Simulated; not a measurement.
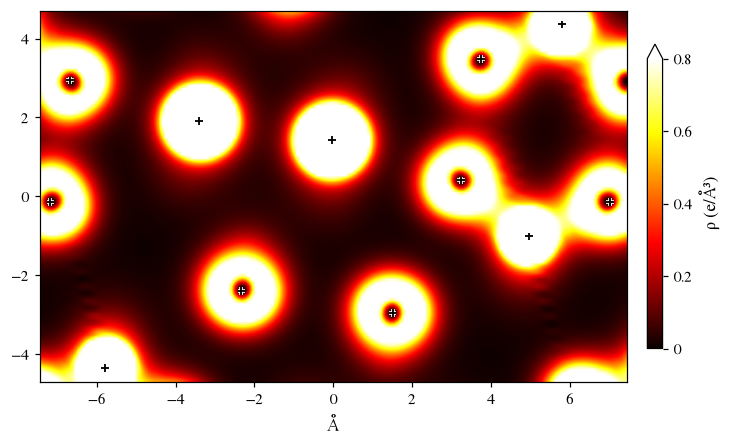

The valence pseudo-density on a plane through atoms (crosses mark nuclei in the plane).

Level of theory: DFT, r2SCAN+rVV10, plane waves, PAW.

Candidates:
A. BiTeRh, a = 3.96 Å, b = 4.19 Å, c = 10.72 Å, α = 90.00°, β = 90.00°, γ = 90.00°. Space group Pmmn; a cell that goes back to a database of computed crystals (as listed there, or changed since), not necessarily the ambient phase; started from the CrClO-59 prototype, which need not be the ambient phase; computed without spin polarisation.
B. CsCaBr3, a = 7.75 Å, b = 7.75 Å, c = 22.61 Å, α = 90.00°, β = 90.00°, γ = 120.00°. Space group R-3; a cell that goes back to a database of computed crystals (as listed there, or changed since), not necessarily the ambient phase; started from the NaNbO3-148 prototype, which need not be the ambient phase.
C. GePdS3, a = 14.19 Å, b = 3.46 Å, c = 9.09 Å, α = 90.00°, β = 106.66°, γ = 90.00°. Space group C2/m; a cell that goes back to a database of computed crystals (as listed there, or changed since), not necessarily the ambient phase; started from the database structure prototype, which need not be the ambient phase.

Q: Which candidate gave the map?

A: Candidate C: GePdS3 on the (010) plane of the conventional cell, which holds Ge, Pd and S. Ge–S (2.23 Å): ρ is about 0.74 e/Å³ halfway.

Run times: 3 timed runs behind this (r2SCAN+rVV10 relaxation; inputs of 6 to 10 atoms) needed 2.2 to 6.2 min of wall time each, on 2 to 4 threads of Arm Neoverse V1 or Arm Neoverse V2. Launch command of the longest: `dft run input.yaml --threads 4 --pin off --max-ram 4608MiB --backend cpu --events-out ev --progress --plain --runs-dir out`. The hosts were shared, so the times are rough. The program was a development build.
